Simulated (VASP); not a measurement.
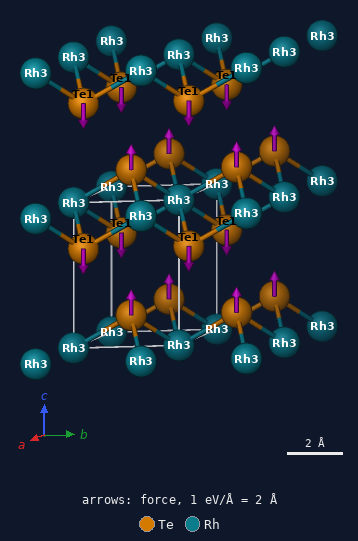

Starting geometry of crystalline Te$_{2}$Rh (set up in P-3m1) with the computed forces as purple arrows. The picture is a ball-and-stick view of the cell of the calculation, repeated 2 × 2 × 2 with one cell outlined, seen slightly off an axis.

The run lets cell and atoms move.

All numbers below come from Kohn-Sham DFT of a periodic cell, revPBE with D4, VASP PAW PBE potentials, recommended in VASP 6.6.1.

Input
```
PREC = Accurate
ENCUT = 600
EDIFF = 1E-7
ISMEAR = -1
SIGMA = 0.05
LREAL = F
LASPH = T
NELM = 80
ALGO = Fast
ISIF = 3
LWAVE = F
LCHARG = F
GGA = RE
IVDW = 13
IBRION = 2
NSW = 60
EDIFFG = -0.02
```

Launched with:
```bash
cat potpaw_PBE.64/Te/POTCAR potpaw_PBE.64/Rh_pv/POTCAR > POTCAR
mpirun -np 1 vasp_std > vasp.out
```

Question: Is this structure relaxed? If not, where do the atoms go?

Answer: It isn't relaxed: the largest force vector, on Te atoms, is 0.49 eV/Å. The atoms end up moving mostly along the starting forces (cosine between the two patterns 1.00). The largest moves relative to the cell, 0.088 Å, are those of Te atoms. Rh stays in place. Cell: a = b 3.920 → 3.880 Å (−1.0 %), c 5.410 → 5.227 Å (−3.4 %). Volume −5.4 %. The space group stays P-3m1 (No. 164). Over 7 geometry steps the energy falls by 71.3 meV per cell of the calculation. The largest force component goes from 0.49 to 0.0012 eV/Å. Pressure: −1.38 GPa at the start and 0.02 GPa at the end.

The revPBE+D4 cell relaxation behind this (3 atoms in its input) took 8.1 min (wall time) on one MPI rank of AMD EPYC 7R13 (Zen 3). The host was shared with other jobs, which can slow a run.
